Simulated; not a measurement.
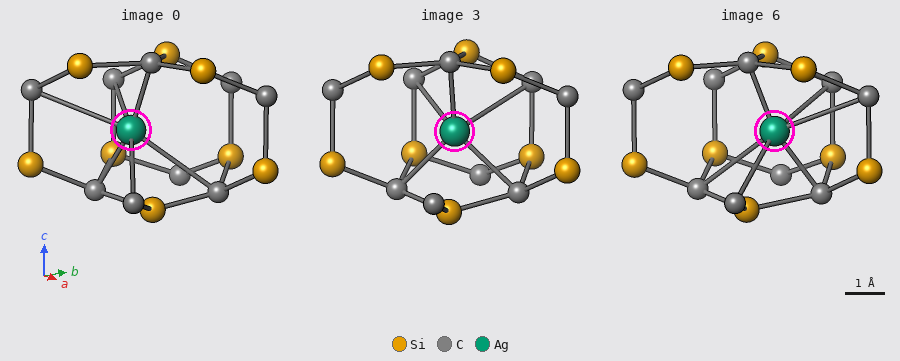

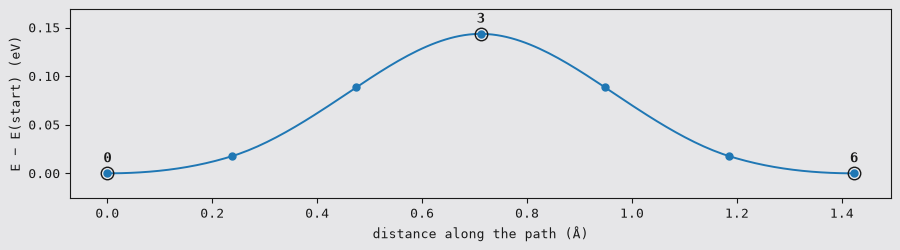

NEB run on a defect cell of composition Si₁₆AgC₁₆ (cell charge +1) (33 atoms in the cell). Images are numbered from 0 (start) to 6 (end). The picture is a ball-and-stick view of the atoms within 3.6 Å of the middle of the path, seen slightly off an axis. The moving atom is ringed, with any periodic copies. Bonds to atoms that aren't drawn are left out.

These are results of DFT PBE, scalar-relativistic, plane waves, PAW, not measurements. Run with plane-wave cutoff 420 eV; k-point mesh 2 × 2 × 2; Gaussian smearing 0.02 eV; 5 movable images; climbing image.

### Describe the mechanism and the energy profile.

The barrier is about 0.144 eV in both directions, with image 3 at the top; the ends have the same energy. The Ag atom travels furthest, 1.15 Å from end to end, along [1 1 0], on a path that bends up to 0.23 Å away from the straight line. At the highest image its nearest neighbour (C) is 1.94 Å away, against 1.94 Å at the start, and the surrounding atoms stand up to 0.10 Å off the mean of their end positions. The band converged in 7 iterations. The largest component of the band force went from 3 to 0.035 eV/Å. The climbing image converged on the top of the path. Its curvatures weren't checked.

Limits of the set-up: the periodic images lie only 6.2 Å apart, so the values are limited by the cell's size; the cell is charged, on a uniform background, and energies carry no finite-size correction.

The run took 88 s on 4 threads of AMD EPYC 9R45 96-Core Processor (Zen 5), on a shared host, peak memory 2.3 GiB.
